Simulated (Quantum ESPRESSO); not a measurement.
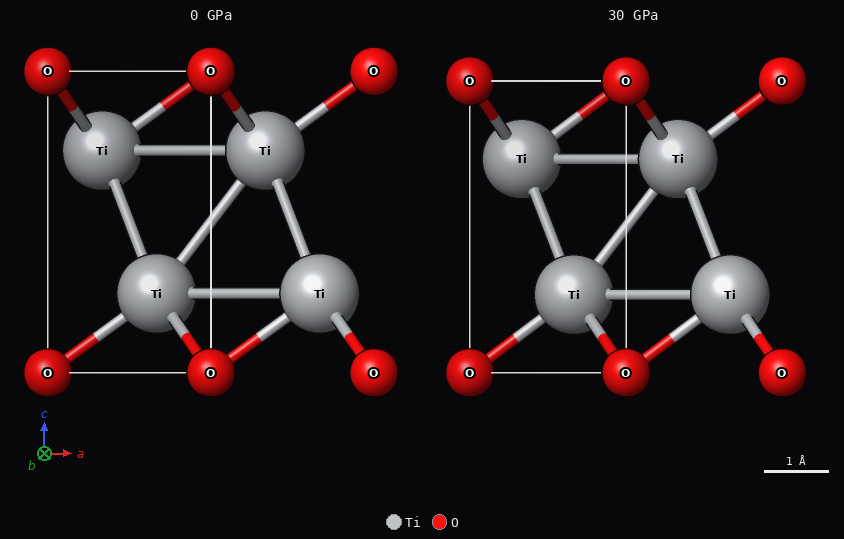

A crystal of Ti2O (set up in P-3m1), relaxed (cell and atoms) at several target pressures. The picture shows the first and the last member. Style: ball-and-stick. Shown: the cell of the calculation, repeated 2 × 1 × 1 with one cell outlined, along the b axis.

Computed with Quantum ESPRESSO 7.5: PBEsol, GBRV 1.5 PBEsol. Set-up: plane-wave cutoff 707.5 eV; k-point mesh 10 × 10 × 6; occupations fermi-dirac; smearing width 0.05 eV; no spin polarisation.

```csv
pressure (GPa),volume (Å³/atom),a (Å),c (Å)
0,11.898,2.953,4.726
2,?,?,?
5,11.614,2.928,4.694
10,11.364,2.905,4.666
20,10.932,2.864,4.616
30,10.570,2.829,4.574
```

Q: Fill in the missing row.

A: Murnaghan's form V = V₀(1 + B′P/B₀)^(−1/B′), with V₀ = 11.898 Å³ from the row at zero pressure, fits the other rows with B₀ = 198 GPa and B′ = 4.01 (largest miss 0.001 Å³). At 2 GPa it gives 11.898 × (1 + 4.01 × 2/198)^(−1/4.01) = 11.781 Å³ per atom. The calculation gives 11.780 Å³/atom (a = 2.942 Å, c = 4.713 Å). The estimate is 0.001 Å³/atom too high. From the first member to the last: Ti–Ti 2.816 → 2.680 Å, Ti–Ti 2.953 → 2.829 Å, Ti–Ti 3.014 → 2.944 Å.

The whole series:

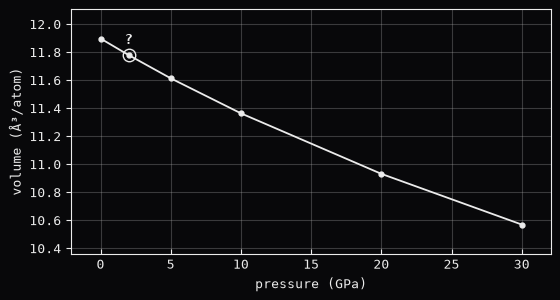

Each member starts from this one structure; whether another phase lies lower wasn't checked.

Cost: 6 timed runs behind this (PBEsol cell relaxation; inputs of 3 atoms) took 77 to 94 s of wall time each (median 89 s), on 2 MPI ranks of Intel Xeon 6975P-C (Granite Rapids). Launch command: `OMP_NUM_THREADS=1 mpirun -n 2 pw.x -nk 2 -in pw.in > pw.out`. The hosts were shared with other jobs.
